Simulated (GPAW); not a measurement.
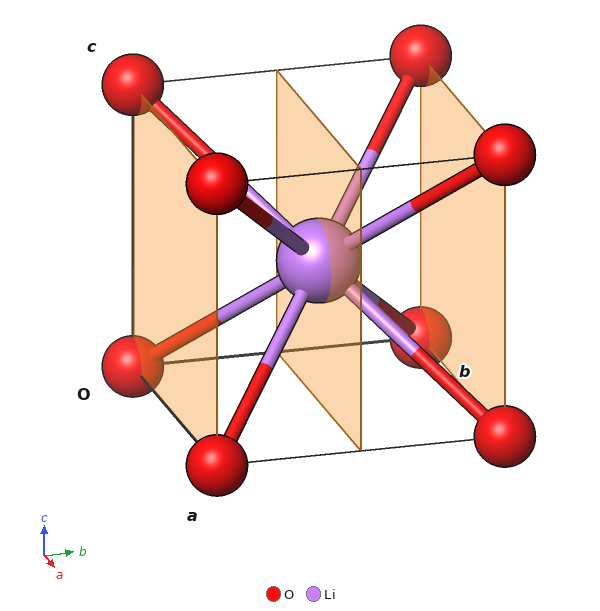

For LiO, a cell listed in the Materials Project, as set up for an electronic-structure calculation: every member of one family of equally spaced planes, hx + ky + lz = a whole number, that cuts the unit cell is shaded (one member passes through the origin O). Geometry calculated from the standardised cell; symmetry tolerance 0.002 Å.

a = 2.538 Å, b = 2.538 Å, c = 2.538 Å, α = 90.00°, β = 90.00°, γ = 90.00°.

> Index the planes.

(0 2 0); the opposite sign names the same planes. The member next to the origin meets the axes a never, b at 1/2, c never.

> What is the spacing?

d = 1.269 Å.

> Which atoms of the cell lie in these planes (within 0.03 Å)?

The O atom, the Li atom.

> The space group is Pm-3m, No. 221. How many reflections hkl are equivalent to this one (itself included), and does it occur?

6 reflections are equivalent in the Laue class m-3m. The space group allows the reflection.

Time and hardware: the PBE single point behind this (2 atoms in its input) took 11 s (wall time) on one thread of Arm Neoverse V1. The host was shared, so the time is rough.
